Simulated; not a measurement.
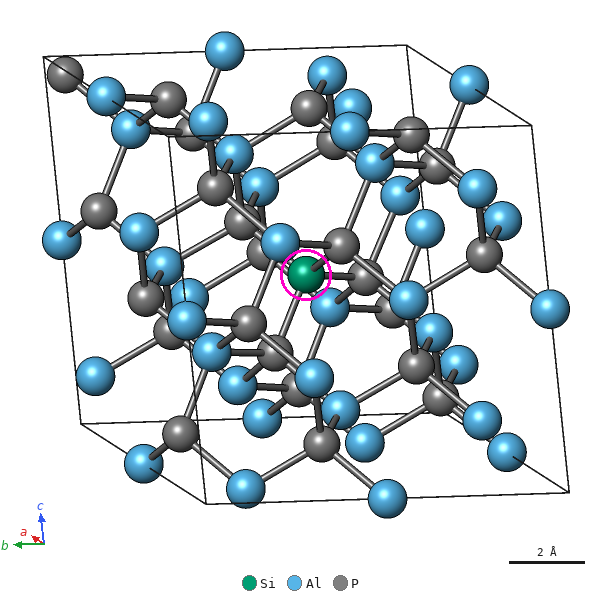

An orthographic ball-and-stick view of the structure, from a general direction. The box is the supercell; atoms on or close to its faces, edges and corners are drawn wherever they repeat. The host is AlP, in a cell of 48 sites, and the cell carries a charge of +1. A ring marks the defect's site.

Question: Identify the point defect.

Answer: Silicon on an aluminium site (a substitutional impurity). It is bonded to four P in a tetrahedral arrangement at about 2.3 Å.

The atoms were relaxed in the host's cell with DFT PBE, scalar-relativistic, plane waves, PAW.

Time and hardware: the PBE relaxation behind this took 21 s of wall time on 4 threads of Intel Xeon 6975P-C (Granite Rapids). Shared machine; development build.
